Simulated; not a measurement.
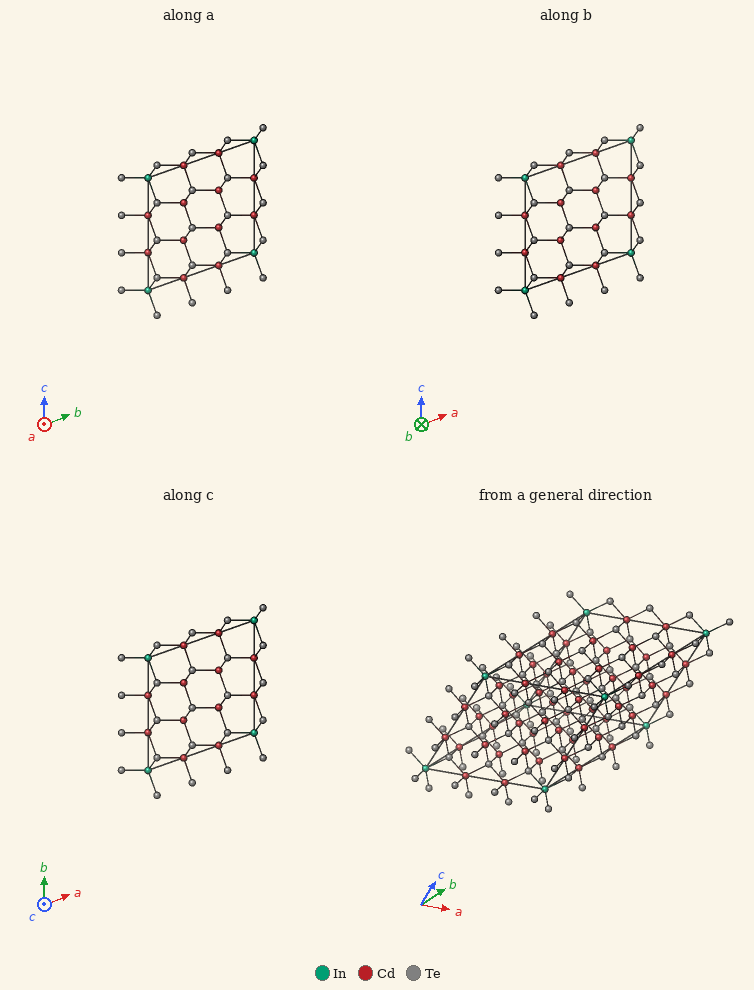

A ball-and-stick rendering, viewed along the a axis, along the b axis, along the c axis and from a general direction. One simulation cell is framed, with atoms on its boundary repeated. A few atoms beyond the faces are included.

Bonds are drawn for Cd–Te up to 3.41 Å, In–Te up to 3.45 Å (cut-off distances).

The composition is Cd26InTe27.

Q: What is Cd bonded to?

A: Four Te in a tetrahedral arrangement.

Q: To which atoms is each In bonded?

A: Four Te in a tetrahedral arrangement.

Q: Does the bonding give isolated units, chains, sheets or a framework?

A: The bonds build a three-dimensional framework.

The structure comes from a structure as deposited in the Crystallography Open Database, repeated into a supercell with a point defect put in. The atoms were relaxed in a fixed cell with DFT, PBE, plane-wave PAW, scalar-relativistic, frozen cores.

At this level of theory the cell isn't at rest (compressed, at 8 GPa), so its distances can differ from those at equilibrium, the more so the softer the solid.

Cost: the run behind this (54 atoms in its input) needed 2.5 min of wall time on 4 threads of Intel Xeon 6975P-C (Granite Rapids), with a peak memory of 5.9 GiB. The host was shared, and the program was a development build.
